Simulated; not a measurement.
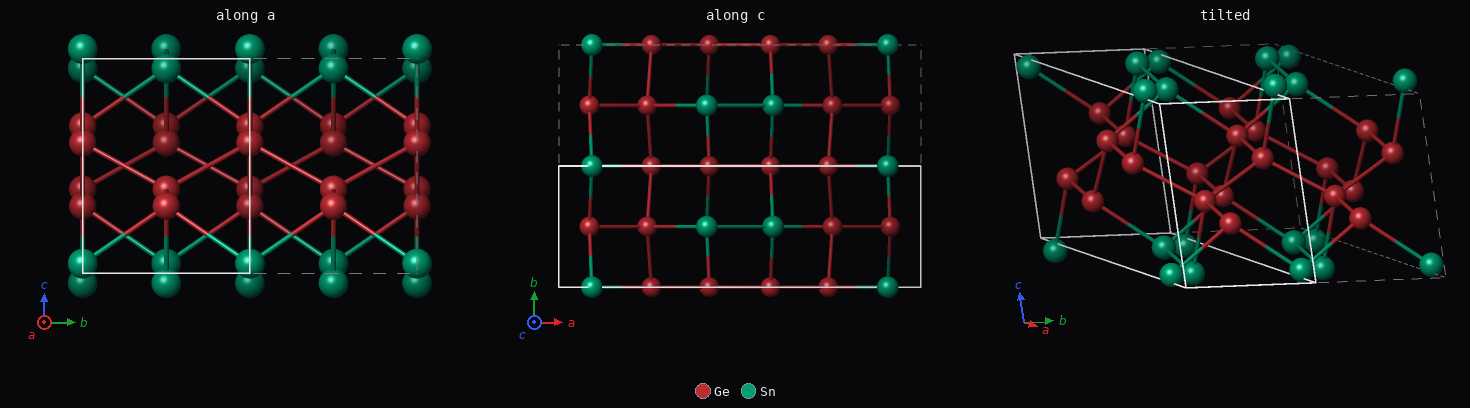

Shown here is a ball-and-stick view of the crystal, taken along the a axis, along the c axis and slightly off an axis. A block of 1×2×1 cells is shown, with one conventional unit cell in solid outline. A few atoms beyond the faces are included. Cell: a = 14.149 Å, b = 4.288 Å, c = 6.079 Å, α = 90.00°, β = 115.10°, γ = 90.00°.

Notes on the structure:

The material is SnGe$_{2}$. The atoms follow space group C2/m (No. 12); the Bravais lattice is base-centred monoclinic. The cell has 12 atoms, namely 4 Sn, 8 Ge. Sn bonds to three Ge and one Sn in a distorted tetrahedral arrangement (about 2.7 Å to Ge, 2.9 Å to Sn). Ge takes two kinds of site: 4i with two Ge and two Sn in a distorted tetrahedral arrangement (about 2.5 Å to Ge, 2.7 Å to Sn); 4i with three Ge and one Sn in a distorted tetrahedral arrangement (about 2.5 to 2.6 Å to Ge, 2.7 Å to Sn). The bonds build a three-dimensional framework.

Starting structure: a structure listed in the Materials Project, with elements exchanged, so it need not be a known form of the compound. It is drawn as it came out of a relaxation with DFT PBE, scalar-relativistic, plane waves, PAW.

Run time: the PBE cell relaxation behind this (6 atoms in its input) needed 4.1 min on one thread of Intel Xeon 6975P-C (Granite Rapids), with a peak memory of 1.1 GiB. The command was `dft run input.yaml --threads 1 --pin off --max-ram 2560MiB --backend cpu --events-out ev --progress --plain --runs-dir out`. The host was shared, and the program was a development build.
